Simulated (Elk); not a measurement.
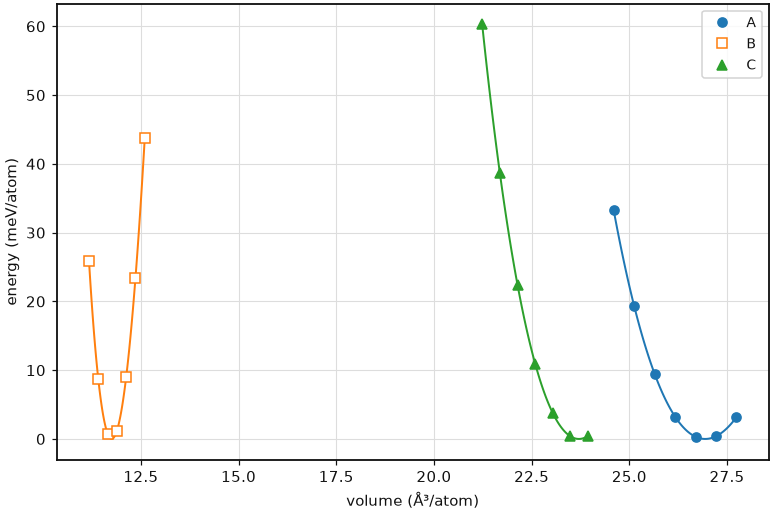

The picture above shows the energy against volume, with one curve for each compound, for GaAs, MgSe and RuN (all in space group F-43m (No. 216)). The labels are replaced by letters.

Computed with Elk 11.2.3 (patched build): all-electron LAPW DFT, no spin polarisation; energies at scaled volumes of the given cell, shape and fractions fixed, counted from the fit's minimum, third-order Birch-Murnaghan fit. Level: PBE.

occupations Fermi–Dirac; smearing width 0.05 eV; potentials APW+lo converged.

> Which letter stands for which compound?

A: MgSe; B: RuN; C: GaAs.

Cost: 3 timed runs behind this (PBE single point; inputs of 2 atoms) took 9.2 to 17 min of wall time each, on 4 threads of Arm Neoverse V1 or Arm Neoverse V2. The hosts were shared with other jobs, which can slow a run.
